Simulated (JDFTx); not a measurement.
## Geometry relaxation, with input and output: I (part 1 of 3)

The run: geometry relaxation of I (1 atom in the cell). Method and program: Kohn-Sham DFT of a periodic cell, RPBE, PseudoDojo-SR-PBE-0.5-standard (JDFTx 1.7.0 (patched build)).

The structure derives from a Materials Project entry. The run did not end well.

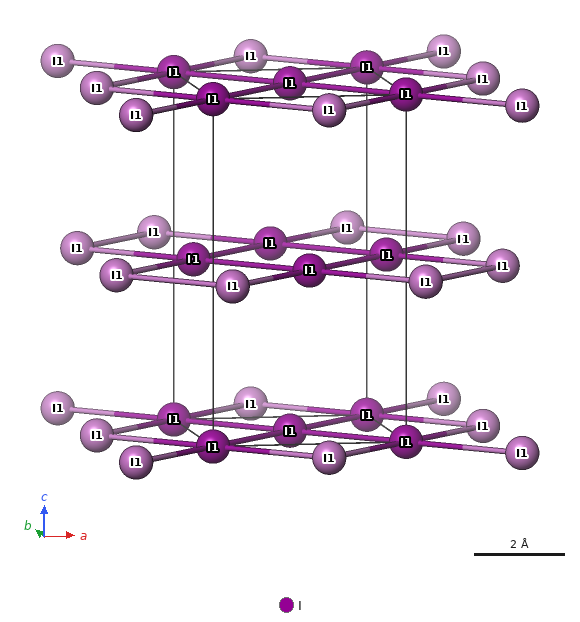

Fig. 1: The input geometry (ball-and-stick view of the cell 4 times as large as that of the calculation, set on its symmetry axes, seen slightly off an axis; neighbours outside the cell are drawn fainter; atoms are numbered from 1 in the order of the input). Near neighbours in the crystal (not all of them lie inside the picture): I has 4 I at 3.23 Å.

**The input**
```
include I.lattice
coords-type Lattice
include I.ionpos

ion-species pseudo/I.upf
elec-cutoff 35
elec-ex-corr gga-x-rpbe gga-c-pbe
kpoint-folding 9 9 9
elec-smearing Fermi 0.0018374661
elec-n-bands 9
electronic-SCF nIterations 100 energyDiffThreshold 1e-09
electronic-minimize nIterations 30 energyDiffThreshold 1e-7
forces-output-coords Cartesian
lattice-minimize nIterations 40 energyDiffThreshold 1e-6

dump-name run.$VAR
dump End Ecomponents EigStats BandEigs Kpoints Forces Stress ElecDensity Dtot KEdensity
```

**File I.lattice**
```
lattice \
    0.0000000000     4.1427435300     4.1427435300 \
    4.4703369572     0.0000000000     4.4703369572 \
    7.3885270413     7.3885270413     0.0000000000
```

**File I.ionpos**
```
ion I      0.0000000000     0.0000000000     0.0000000000 1
```

Machine: 1 thread of Intel Xeon (Sapphire Rapids), 16 GiB of memory available, shared host.

Command:
```bash
jdftx -c 1 -i I.in -o I.out
```

**The program's output**
```
*************** JDFTx 1.7.0 (patched build) ***************

Input parsed successfully to the following command list (including defaults):
[... the input with its defaults ...]

---------- Setting up symmetries ----------

Non-trivial transmission matrix:
[   1   0   0  ]
[  -1   1   0  ]
[   0   0   1  ]
with reduced lattice vectors:
[     -4.142744      4.142744      4.142744  ]
[      4.470337      0.000000      4.470337  ]
[      0.000000      7.388527      0.000000  ]

Found 8 point-group symmetries of the bravais lattice
Found 8 space-group symmetries with basis
Applied RMS atom displacement 0 bohrs to make symmetries exact.

---------- Initializing the Grid ----------
R =
[            0      4.14274      4.14274  ]
[      4.47034            0      4.47034  ]
[      7.38853      7.38853            0  ]
unit cell volume = 273.663
G =
[  -0.758336   0.702764   0.425199  ]
[   0.758336  -0.702764   0.425199  ]
[   0.758336   0.702764  -0.425199  ]
Minimum fftbox size, Smin = [  48  48  36  ]
Chosen fftbox size, S = [  48  48  48  ]

---------- Exchange Correlation functional ----------
Initialized LibXC exchange functional 'Hammer, Hansen, and Norskov'
Initialized LibXC correlation functional 'Perdew, Burke & Ernzerhof'

---------- Setting up pseudopotentials ----------
Width of ionic core gaussian charges (only for fluid interactions / plotting) set to 0

Reading pseudopotential file 'pseudo/I.upf':
  'I' pseudopotential, 'PBE' functional
  Generated using ONCVPSP code by D. R. Hamann
  7 valence electrons, 2 orbitals, 8 projectors, 1001 radial grid points, with lMax = 3
    5S    l: 0   occupation:  2.0   eigenvalue: -0.639713
    5P    l: 1   occupation:  5.0   eigenvalue: -0.260404
  Core radius for overlap checks: 2.22 bohrs.

Initialized 1 species with 1 total atoms.

Folded 1 k-points by 9x9x9 to 729 k-points.

---------- Setting up k-points, bands, fillings ----------
Reduced to 125 k-points under symmetry.
Computing the number of bands and number of electrons
Calculating initial fillings.
nElectrons:   7.000000   nBands: 9   nStates: 125

----- Setting up reduced wavefunction bases (one per k-point) -----
average nbasis = 2706.503 , ideal nbasis = 2706.526

---------- Setting up ewald sum ----------
Optimum gaussian width for ewald sums = 2.614105 bohr.
Real space sum over 2197 unit cells with max indices [  6  6  6  ]
Reciprocal space sum over 1859 terms with max indices [  6  6  5  ]

---------- Allocating electronic variables ----------
Initializing wave functions:  linear combination of atomic orbitals
Note: number of bands (9) exceeds available atomic orbitals (4)
I pseudo-atom occupations:   s ( 2 )  p ( 5 )
	FillingsUpdate:  mu: +0.147619125  nElectrons: 7.000000
LCAOMinimize: Iter:   0  F: -11.6005665249944556  |grad|_K:  1.942e-04  alpha:  1.000e+00
	FillingsUpdate:  mu: +0.148609282  nElectrons: 7.000000
LCAOMinimize: Iter:   1  F: -11.6007432862293971  |grad|_K:  1.128e-05  alpha:  9.270e-01  linmin: -9.193e-03  cgtest:  1.198e-01
LCAOMinimize: Encountered beta<0, resetting CG.
	FillingsUpdate:  mu: +0.148573882  nElectrons: 7.000000
LCAOMinimize: Iter:   2  F: -11.6007438183597120  |grad|_K:  1.085e-06  alpha:  8.268e-01  linmin: -9.259e-03  cgtest:  2.279e-02
	FillingsUpdate:  mu: +0.148575332  nElectrons: 7.000000
LCAOMinimize: Iter:   3  F: -11.6007438240071981  |grad|_K:  7.140e-08  alpha:  9.451e-01  linmin:  3.252e-06  cgtest: -2.503e-02
LCAOMinimize: Converged (|Delta F|<1.000000e-06 for 2 iters).

--------- Lattice Minimization ---------

-------- Electronic minimization -----------
Will mix electronic density at each iteration.
	FillingsUpdate:  mu: +0.148575332  nElectrons: 7.000000
	FillingsUpdate:  mu: +0.143503312  nElectrons: 7.000000
SCF: Cycle:  0   F: -11.614275901985172   dF: -1.353e-02   |Residual|: 1.971e-02   |deigs|: 2.242e-01
	FillingsUpdate:  mu: +0.144253605  nElectrons: 7.000000
SCF: Cycle:  1   F: -11.614524302968301   dF: -2.484e-04   |Residual|: 1.142e-02   |deigs|: 6.008e-03
	FillingsUpdate:  mu: +0.145889143  nElectrons: 7.000000
SCF: Cycle:  2   F: -11.614625374225259   dF: -1.011e-04   |Residual|: 2.339e-03   |deigs|: 1.894e-03
	FillingsUpdate:  mu: +0.146031727  nElectrons: 7.000000
SCF: Cycle:  3   F: -11.614634495288643   dF: -9.121e-06   |Residual|: 1.153e-03   |deigs|: 4.628e-04
	FillingsUpdate:  mu: +0.146467462  nElectrons: 7.000000
SCF: Cycle:  4   F: -11.614637770649475   dF: -3.275e-06   |Residual|: 2.710e-04   |deigs|: 3.279e-04
	FillingsUpdate:  mu: +0.146497912  nElectrons: 7.000000
SCF: Cycle:  5   F: -11.614638976352172   dF: -1.206e-06   |Residual|: 1.240e-04   |deigs|: 1.152e-04
	FillingsUpdate:  mu: +0.146546859  nElectrons: 7.000000
SCF: Cycle:  6   F: -11.614639675664606   dF: -6.993e-07   |Residual|: 5.923e-05   |deigs|: 1.132e-04
	FillingsUpdate:  mu: +0.146547982  nElectrons: 7.000000
SCF: Cycle:  7   F: -11.614639898195716   dF: -2.225e-07   |Residual|: 2.730e-05   |deigs|: 6.777e-05
	FillingsUpdate:  mu: +0.146551789  nElectrons: 7.000000
SCF: Cycle:  8   F: -11.614640082060150   dF: -1.839e-07   |Residual|: 1.963e-05   |deigs|: 1.117e-04
	FillingsUpdate:  mu: +0.146553718  nElectrons: 7.000000
SCF: Cycle:  9   F: -11.614640135362507   dF: -5.330e-08   |Residual|: 1.026e-05   |deigs|: 4.495e-05
	FillingsUpdate:  mu: +0.146554687  nElectrons: 7.000000
SCF: Cycle: 10   F: -11.614640177889816   dF: -4.253e-08   |Residual|: 1.155e-05   |deigs|: 5.789e-05
	FillingsUpdate:  mu: +0.146555665  nElectrons: 7.000000
SCF: Cycle: 11   F: -11.614640194321817   dF: -1.643e-08   |Residual|: 5.513e-06   |deigs|: 2.953e-05
	FillingsUpdate:  mu: +0.146555824  nElectrons: 7.000000
SCF: Cycle: 12   F: -11.614640205368941   dF: -1.105e-08   |Residual|: 8.995e-06   |deigs|: 3.701e-05
	FillingsUpdate:  mu: +0.146556384  nElectrons: 7.000000
SCF: Cycle: 13   F: -11.614640210133354   dF: -4.764e-09   |Residual|: 4.777e-06   |deigs|: 2.423e-05
	FillingsUpdate:  mu: +0.146556375  nElectrons: 7.000000
SCF: Cycle: 14   F: -11.614640213518069   dF: -3.385e-09   |Residual|: 4.780e-06   |deigs|: 3.553e-05
	FillingsUpdate:  mu: +0.146556455  nElectrons: 7.000000
SCF: Cycle: 15   F: -11.614640214995756   dF: -1.478e-09   |Residual|: 4.579e-06   |deigs|: 2.174e-05
	FillingsUpdate:  mu: +0.146556673  nElectrons: 7.000000
SCF: Cycle: 16   F: -11.614640216068008   dF: -1.072e-09   |Residual|: 2.217e-06   |deigs|: 2.530e-05
	FillingsUpdate:  mu: +0.146556716  nElectrons: 7.000000
SCF: Cycle: 17   F: -11.614640216561307   dF: -4.933e-10   |Residual|: 8.466e-07   |deigs|: 1.489e-05
	FillingsUpdate:  mu: +0.146557017  nElectrons: 7.000000
SCF: Cycle: 18   F: -11.614640216895145   dF: -3.338e-10   |Residual|: 2.242e-06   |deigs|: 1.714e-05
SCF: Converged (|Delta E|<1.000000e-09 for 2 iters).

Setting wave functions to eigenvectors of Hamiltonian
# Lattice vectors:
R =
[            0      4.14274      4.14274  ]
[      4.47034            0      4.47034  ]
[      7.38853      7.38853            0  ]
unit cell volume = 273.663

# Strain tensor in Cartesian coordinates:
[            0            0            0  ]
[            0            0            0  ]
[            0            0            0  ]

# Stress tensor in Cartesian coordinates [Eh/a0^3]:
[  -5.4757e-05            0            0  ]
[            0 -4.67308e-05            0  ]
[            0            0 -6.88643e-05  ]

# Ionic positions in lattice coordinates:
ion I   0.000000000000000   0.000000000000000   0.000000000000000 1

# Forces in Cartesian coordinates:
force I  -0.000000000000000   0.000000000000000  -0.000000000000000 1

# Energy components:
   Eewald =      -10.6015314351748824
       EH =        1.1983943356575788
     Eloc =       -4.6563834560225201
      Enl =        1.9295182918745779
      Exc =       -3.9696663975371953
 Exc_core =        1.3295341735765334
       KE =        3.1556834800283671
-------------------------------------
     Etot =      -11.6144510075975393
       TS =        0.0001892092976051
-------------------------------------
        F =      -11.6146402168951450

LatticeMinimize: Iter:   0  F: -11.614640216895145  |grad|_K:  4.199e-03

#--- Lowdin population analysis ---
# oxidation-state I +0.031

-------- Electronic minimization -----------
Will mix electronic density at each iteration.
	FillingsUpdate:  mu: +0.146557017  nElectrons: 7.000000
	FillingsUpdate:  mu: +0.146057158  nElectrons: 7.000000
SCF: Cycle:  0   F: -11.614657678868687   dF: -2.335e-08   |Residual|: 2.654e-05   |deigs|: 1.178e-05
	FillingsUpdate:  mu: +0.146061695  nElectrons: 7.000000
SCF: Cycle:  1   F: -11.614657725563704   dF: -4.670e-08   |Residual|: 2.185e-05   |deigs|: 1.810e-05
	FillingsUpdate:  mu: +0.146070314  nElectrons: 7.000000
SCF: Cycle:  2   F: -11.614657726063230   dF: -4.995e-10   |Residual|: 3.737e-06   |deigs|: 9.777e-06
	FillingsUpdate:  mu: +0.146070672  nElectrons: 7.000000
SCF: Cycle:  3   F: -11.614657726186628   dF: -1.234e-10   |Residual|: 2.982e-06   |deigs|: 5.067e-06
SCF: Converged (|Delta E|<1.000000e-09 for 2 iters).

Setting wave functions to eigenvectors of Hamiltonian
LatticeMinimize: 	Wolfe criterion not satisfied: alpha: 1  (E-E0)/|gdotd0|: -0.992988  gdotd/gdotd0: 0.986054 (taking cubic step)

-------- Electronic minimization -----------
Will mix electronic density at each iteration.
	FillingsUpdate:  mu: +0.146070672  nElectrons: 7.000000
	FillingsUpdate:  mu: +0.145075266  nElectrons: 7.000000
SCF: Cycle:  0   F: -11.614691972135969   dF: -2.338e-07   |Residual|: 6.513e-05   |deigs|: 5.296e-06
	FillingsUpdate:  mu: +0.145087142  nElectrons: 7.000000
SCF: Cycle:  1   F: -11.614692016766714   dF: -4.463e-08   |Residual|: 3.678e-05   |deigs|: 1.233e-05
	FillingsUpdate:  mu: +0.145101928  nElectrons: 7.000000
SCF: Cycle:  2   F: -11.614692019153862   dF: -2.387e-09   |Residual|: 7.475e-06   |deigs|: 1.254e-05
	FillingsUpdate:  mu: +0.145102497  nElectrons: 7.000000
SCF: Cycle:  3   F: -11.614692019558557   dF: -4.047e-10   |Residual|: 5.209e-06   |deigs|: 3.284e-06
	FillingsUpdate:  mu: +0.145105558  nElectrons: 7.000000
SCF: Cycle:  4   F: -11.614692019807855   dF: -2.493e-10   |Residual|: 2.213e-06   |deigs|: 5.048e-06
SCF: Converged (|Delta E|<1.000000e-09 for 2 iters).

Setting wave functions to eigenvectors of Hamiltonian
LatticeMinimize: 	Wolfe criterion not satisfied: alpha: 3  (E-E0)/|gdotd0|: -2.93785  gdotd/gdotd0: 0.95947 (taking cubic step)

-------- Electronic minimization -----------
Will mix electronic density at each iteration.
	FillingsUpdate:  mu: +0.145105558  nElectrons: 7.000000
	FillingsUpdate:  mu: +0.143116901  nElectrons: 7.000000
SCF: Cycle:  0   F: -11.614757679319666   dF: -1.068e-06   |Residual|: 1.401e-04   |deigs|: 3.339e-06
	FillingsUpdate:  mu: +0.143142623  nElectrons: 7.000000
SCF: Cycle:  1   F: -11.614757719338460   dF: -4.002e-08   |Residual|: 6.947e-05   |deigs|: 2.013e-05
	FillingsUpdate:  mu: +0.143169094  nElectrons: 7.000000
SCF: Cycle:  2   F: -11.614757728370089   dF: -9.032e-09   |Residual|: 1.512e-05   |deigs|: 2.098e-05
	FillingsUpdate:  mu: +0.143172251  nElectrons: 7.000000
SCF: Cycle:  3   F: -11.614757729879427   dF: -1.509e-09   |Residual|: 1.023e-05   |deigs|: 3.912e-06
	FillingsUpdate:  mu: +0.143178387  nElectrons: 7.000000
SCF: Cycle:  4   F: -11.614757730686680   dF: -8.073e-10   |Residual|: 4.448e-06   |deigs|: 7.563e-06
	FillingsUpdate:  mu: +0.143176714  nElectrons: 7.000000
SCF: Cycle:  5   F: -11.614757730854679   dF: -1.680e-10   |Residual|: 1.628e-06   |deigs|: 2.925e-06
SCF: Converged (|Delta E|<1.000000e-09 for 2 iters).

Setting wave functions to eigenvectors of Hamiltonian
LatticeMinimize: 	Wolfe criterion not satisfied: alpha: 7  (E-E0)/|gdotd0|: -6.66446  gdotd/gdotd0: 0.905572 (taking cubic step)

-------- Electronic minimization -----------
Will mix electronic density at each iteration.
	FillingsUpdate:  mu: +0.143176714  nElectrons: 7.000000
	FillingsUpdate:  mu: +0.139230198  nElectrons: 7.000000
SCF: Cycle:  0   F: -11.614877631385495   dF: -4.239e-06   |Residual|: 2.783e-04   |deigs|: 5.311e-06
	FillingsUpdate:  mu: +0.139281427  nElectrons: 7.000000
SCF: Cycle:  1   F: -11.614877768162852   dF: -1.368e-07   |Residual|: 1.363e-04   |deigs|: 3.967e-05
	FillingsUpdate:  mu: +0.139333096  nElectrons: 7.000000
SCF: Cycle:  2   F: -11.614877802358551   dF: -3.420e-08   |Residual|: 2.994e-05   |deigs|: 4.096e-05
	FillingsUpdate:  mu: +0.139338727  nElectrons: 7.000000
SCF: Cycle:  3   F: -11.614877807562115   dF: -5.204e-09   |Residual|: 2.163e-05   |deigs|: 6.068e-06
	FillingsUpdate:  mu: +0.139352498  nElectrons: 7.000000
SCF: Cycle:  4   F: -11.614877810843721   dF: -3.282e-09   |Residual|: 1.021e-05   |deigs|: 1.426e-05
	FillingsUpdate:  mu: +0.139348377  nElectrons: 7.000000
SCF: Cycle:  5   F: -11.614877811408048   dF: -5.643e-10   |Residual|: 3.726e-06   |deigs|: 4.175e-06
	FillingsUpdate:  mu: +0.139348657  nElectrons: 7.000000
SCF: Cycle:  6   F: -11.614877811809876   dF: -4.018e-10   |Residual|: 2.480e-06   |deigs|: 2.615e-06
SCF: Converged (|Delta E|<1.000000e-09 for 2 iters).

Setting wave functions to eigenvectors of Hamiltonian
# Lattice vectors:
R =
[            0      4.16487      4.16487  ]
[      4.49071            0      4.49071  ]
[      7.43818      7.43818            0  ]
unit cell volume = 278.236

# Strain tensor in Cartesian coordinates:
[   0.00534141            0            0  ]
[            0   0.00455737            0  ]
[            0            0   0.00672042  ]

# Stress tensor in Cartesian coordinates [Eh/a0^3]:
[ -3.77909e-05            0            0  ]
[            0 -2.72507e-05            0  ]
[            0            0 -6.48474e-05  ]

# Ionic positions in lattice coordinates:
ion I   0.000000000000000   0.000000000000000   0.000000000000000 1

# Forces in Cartesian coordinates:
force I  -0.000000000000000   0.000000000000000  -0.000000000000000 1

# Energy components:
   Eewald =      -10.5400850733868054
       EH =        1.2228802312286609
     Eloc =       -4.7393413643524971
      Enl =        1.9284358070088417
      Exc =       -3.9672771827018591
 Exc_core =        1.3295336142133978
       KE =        3.1511741797405297
-------------------------------------
     Etot =      -11.6146797882497328
       TS =        0.0001980235601434
-------------------------------------
        F =      -11.6148778118098761

LatticeMinimize: Iter:   1  F: -11.614877811809876  |grad|_K:  3.422e-03  alpha:  1.500e+01  linmin: -9.816e-01

#--- Lowdin population analysis ---
# oxidation-state I +0.030
```

The RPBE cell relaxation behind this was stopped at its time limit after 27 min of wall time on one thread of Intel Xeon Platinum 8488C (Sapphire Rapids). The machine was shared, so the time is rough.
